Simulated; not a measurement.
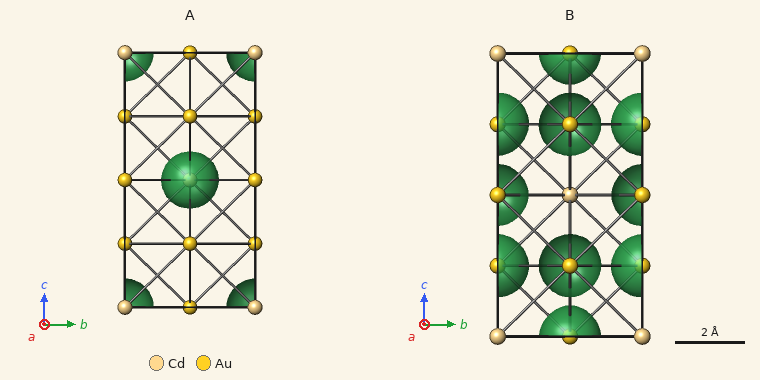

CdAu3: densities of the states in two energy windows, as isosurfaces (each at a level of its own) in the conventional cell.

Space group I4/mmm; the calculation finds a residual pressure of about 3 GPa at this fixed cell. Spin-orbit coupling, left out here, splits and shifts the levels of such heavy elements, by tenths of an eV up to several eV. The cell comes from a database of computed structures, not from a measurement.

These are results of DFT PBE, scalar-relativistic, plane waves, PAW, not measurements.

Core electrons are frozen (PAW), so the fields are smoothed inside the atomic spheres.

Q: Match the panels to the energy ranges (zero at the Fermi level): −9.6 to −6.4 eV and −6.4 to −3.2 eV.

A: Panel A: −9.6 to −6.4 eV, the lower third of the occupied valence band, mainly Cd 4d (75 %), Au 6s (10 %) and Au 5d (10 %).
Panel B: −6.4 to −3.2 eV, the middle third of the occupied valence band, mainly Au 5d (90 %).
The characters are Löwdin shares on a minimal set of atomic orbitals.

Timing: of two timed runs behind this (inputs of 4 atoms), the shorter needed 32 s of wall time and the longer 55 s, on one thread of Arm Neoverse V1. Launch command: `dft run input.yaml --threads 1 --pin off --max-ram 2560MiB --backend cpu --events-out ev --progress --plain --runs-dir out`. The hosts were shared, and the program was a development build.
